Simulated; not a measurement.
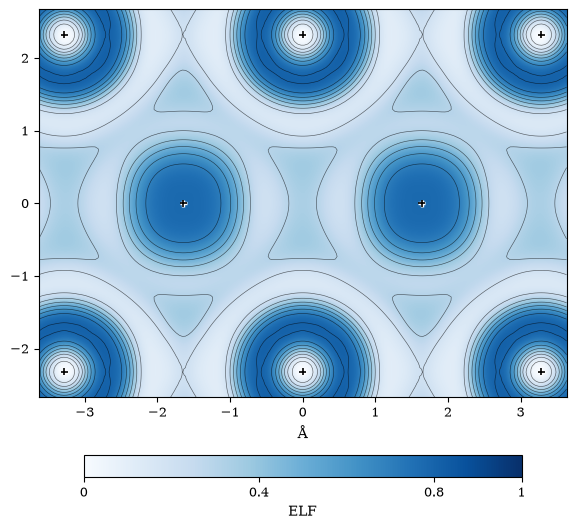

The ELF on a plane through atoms (crosses mark nuclei in the plane).

Method: DFT, PBE, PAW with the program's default frozen-core files, scalar-relativistic.

Candidates:
A. Te2Pd, a = 4.07 Å, b = 4.07 Å, c = 5.23 Å, α = 90.00°, β = 90.00°, γ = 120.00°. Space group P-3m1; a cell that goes back to a database of computed crystals (as listed there, or changed since), not necessarily the ambient phase.
B. ZrRh, a = 3.28 Å, b = 3.28 Å, c = 3.28 Å, α = 90.00°, β = 90.00°, γ = 90.00°. Space group Pm-3m; a cell that goes back to a database of computed crystals (as listed there, or changed since), not necessarily the ambient phase; computed without spin polarisation.
C. HgSe, a = 6.03 Å, b = 6.03 Å, c = 6.03 Å, α = 90.00°, β = 90.00°, γ = 90.00°. Space group F-43m; computed pressure about 6 GPa in this cell.

Question: Which system is this?

Answer: Candidate B: ZrRh on the (101) plane of the conventional cell, which holds Zr and Rh. Zr–Rh (2.84 Å): the ELF is about 0.25 at the midpoint; no shared electron pair shows on this line.

Timing: 3 timed runs behind this (inputs of 2 to 3 atoms) took 3.2 to 38 s of wall time each, on one thread (processor not recorded). Launch command of the longest: `dft run input.yaml --threads 1 --pin off --max-ram 3072MiB --backend cpu --events-out ev --progress --plain --runs-dir out`. The program was a development build.
